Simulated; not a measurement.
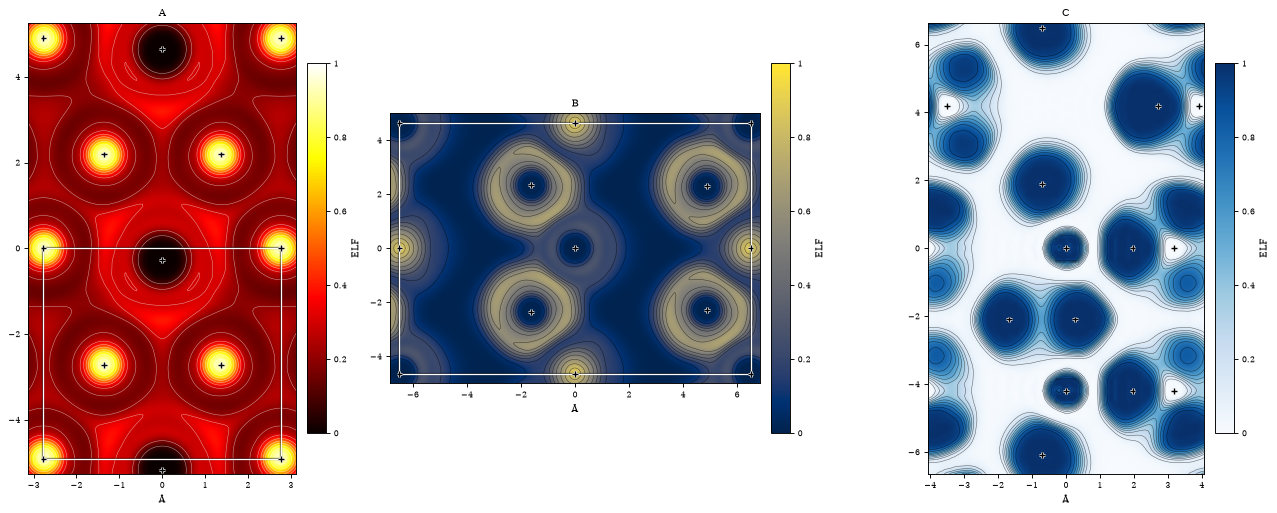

The ELF of 3 systems, each on a plane through atoms (crosses mark nuclei in the plane).

All numbers below come from DFT PBE, scalar-relativistic, plane waves, PAW.

System 1: InAgTe2, the (110) plane of the conventional cell. Space group I-42d.

```yaml
crystal:
  lattice:
    - [6.56936, 0.00000, 0.00000]
    - [0.00000, 6.56936, 0.00000]
    - [0.00000, 0.00000, 12.99755]
  atoms:
    - { symbol: In, position: [0.00000, 0.00000, 0.50000] }
    - { symbol: In, position: [0.50000, 0.50000, 0.00000] }
    - { symbol: In, position: [0.50000, 0.00000, 0.25000] }
    - { symbol: In, position: [0.00000, 0.50000, 0.75000] }
    - { symbol: Ag, position: [0.00000, 0.00000, 0.00000] }
    - { symbol: Ag, position: [0.50000, 0.50000, 0.50000] }
    - { symbol: Ag, position: [0.00000, 0.50000, 0.25000] }
    - { symbol: Ag, position: [0.50000, 0.00000, 0.75000] }
    - { symbol: Te, position: [0.24443, 0.25000, 0.12500] }
    - { symbol: Te, position: [0.74443, 0.75000, 0.62500] }
    - { symbol: Te, position: [0.75000, 0.25557, 0.37500] }
    - { symbol: Te, position: [0.25000, 0.75557, 0.87500] }
    - { symbol: Te, position: [0.25557, 0.25000, 0.62500] }
    - { symbol: Te, position: [0.75557, 0.75000, 0.12500] }
    - { symbol: Te, position: [0.25000, 0.74443, 0.37500] }
    - { symbol: Te, position: [0.75000, 0.24443, 0.87500] }
```

System 2: Cu3Sn, the (100) plane of the conventional cell. Space group Pmmn; computed without spin polarisation.

System 3: Li5B6H24 (cell charge −1, with a compensating background) (cell with a defect), the (110) plane of the calculation cell. 

Match each panel to its system.

Panel A is system 2, Cu3Sn: the plane holds Cu and Sn. Cu–Cu (2.60 Å): the ELF is about 0.25 at the midpoint; no shared electron pair shows on this line. Panel B is system 1, InAgTe2: the plane holds In, Ag and Te. Ag–Te (2.81 Å): the ELF is about 0.40 at the midpoint and 0.15 at its lowest between the atoms. Panel C is system 3, Li5B6H24: the plane holds Li, B and H. B–H (1.22 Å): the ELF climbs to about 1 towards the hydrogen, as it does in any bond to H: a covalent bond by its length.

Wall times: PBE relaxation (35 atoms), 33 s; PBE cell relaxation (2 runs, 8 atoms), 2.8 to 3.6 min each. They ran on 4 threads of Arm Neoverse V1 or Intel Xeon at 2.7 GHz. Launch command: `dft run input.yaml --threads 4 --pin off --max-ram 10240MiB --backend cpu --events-out ev --progress --plain --runs-dir out`. The times give a sense of scale, and aren't a controlled comparison. The hosts were shared, so the times are rough. The program was a development build.
